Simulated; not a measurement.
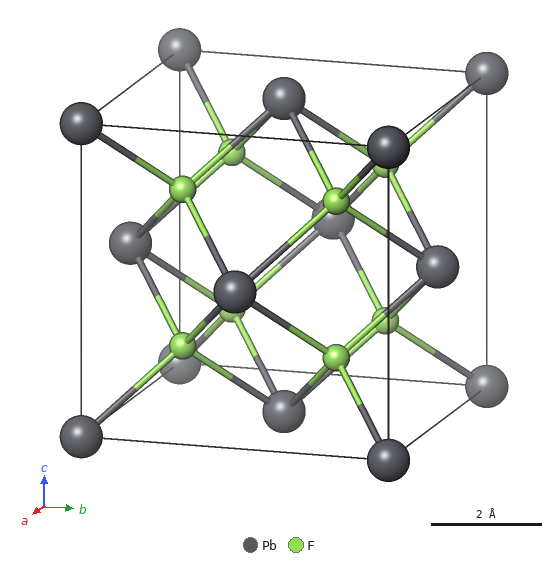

An orthographic ball-and-stick view of the structure, slightly off an axis. The wireframe shows the conventional unit cell. Cell: a = 5.87 Å, b = 5.87 Å, c = 5.87 Å, α = 90.00°, β = 90.00°, γ = 90.00°.

About the cell: it is a structure as deposited in the Crystallography Open Database, scaled to 96.7 % of the listed volume, and it is unrelaxed. It was run through an electronic-structure code as a DFT input.

Caption:

Answer. It has the composition PbF$_{2}$. Space group Fm-3m (No. 225), lattice face-centred cubic. This arrangement goes by the name fluorite (CaF₂ type). The cell has 12 atoms, namely 4 Pb, 8 F. The Pb atoms are each bonded to eight F in a cubic arrangement at about 2.5 Å. F bonds to four Pb in a tetrahedral arrangement at about 2.5 Å. The bonds build a three-dimensional framework.

Electronic-structure method: DFT, PAW plane waves, r2SCAN. Parameters: plane waves up to 500 eV, k-points about 0.23 Å⁻¹ apart, Gaussian smearing of 0.014 eV, no spin polarisation.

Predict the gap.

Answer. An insulator at this level, with a gap of 4.92 eV on the k-mesh.

What are the atomic charges by Bader's partition?

Answer. Pb +1.62 e; F -0.81 e.

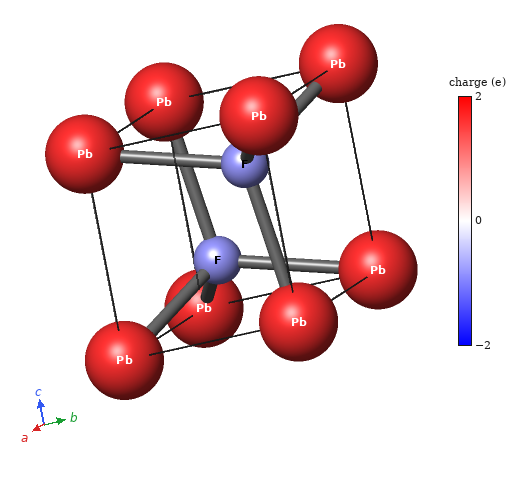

The atoms coloured by those charges. The run's cell of 3 atoms is drawn, so axes and origin can differ from the first picture.

Is the structure relaxed at this level of theory?

Answer. No. All forces vanish to within 0.01 eV/Å. The pressure is 2.4 GPa, so the cell would expand.

Run time: the run behind this (3 atoms in its input) took 42 s on one thread (processor not recorded). The program was a development build.
